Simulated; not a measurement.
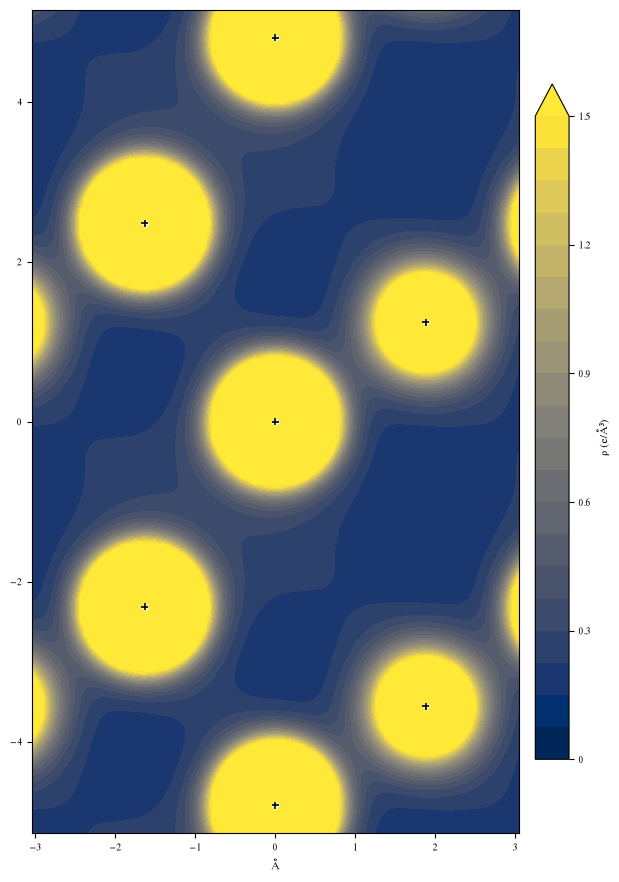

The valence charge density (pseudo) on a plane through atoms (crosses mark nuclei in the plane).

Level of theory: DFT PBEsol, scalar-relativistic, plane waves, PAW.

Candidates:
A. Nb₂N, a = 5.39 Å, b = 3.11 Å, c = 4.80 Å, α = 90.00°, β = 90.00°, γ = 90.00°. Space group C2/m; a point of a scan over the structure, not its minimum; a cell that goes back to a database of computed crystals (as listed there, or changed since), not necessarily the ambient phase; not relaxed (largest force 1.4 eV/Å); computed pressure about −2 GPa in this cell; computed without spin polarisation; PAW files of the earlier set (soft_1).
B. Ta₂N, a = 3.08 Å, b = 3.08 Å, c = 4.74 Å, α = 90.00°, β = 90.00°, γ = 120.00°. Space group P-3m1; a point of a scan over the structure, not its minimum; a structure from a database of computed crystals, not necessarily the ambient phase; changed on purpose from its base cell (engineering shear strain xy +0.0000, normal strain along z -0.0175); computed pressure about 6 GPa in this cell; computed without spin polarisation; PAW files of the earlier set (soft_1).

Which system is this?

Candidate A: Nb₂N on the (010) plane of the conventional cell, which holds Nb and N. Nb–Nb (2.84 Å): ρ is about 0.32 e/Å³ halfway. Nb–N (2.25 Å): ρ at the midpoint is about 0.51 e/Å³.

Of two timed runs behind this (PBEsol single point; inputs of 3 atoms), the shorter took 3.7 s of wall time and the longer 8.3 s, on 2 threads of Intel Xeon 6975P-C (Granite Rapids). Launch command: `dft run input.yaml --threads 2 --pin off --max-ram 4096MiB --backend cpu --events-out ev --progress --plain --runs-dir out`. The hosts were shared, so the times are rough. The program was a development build.
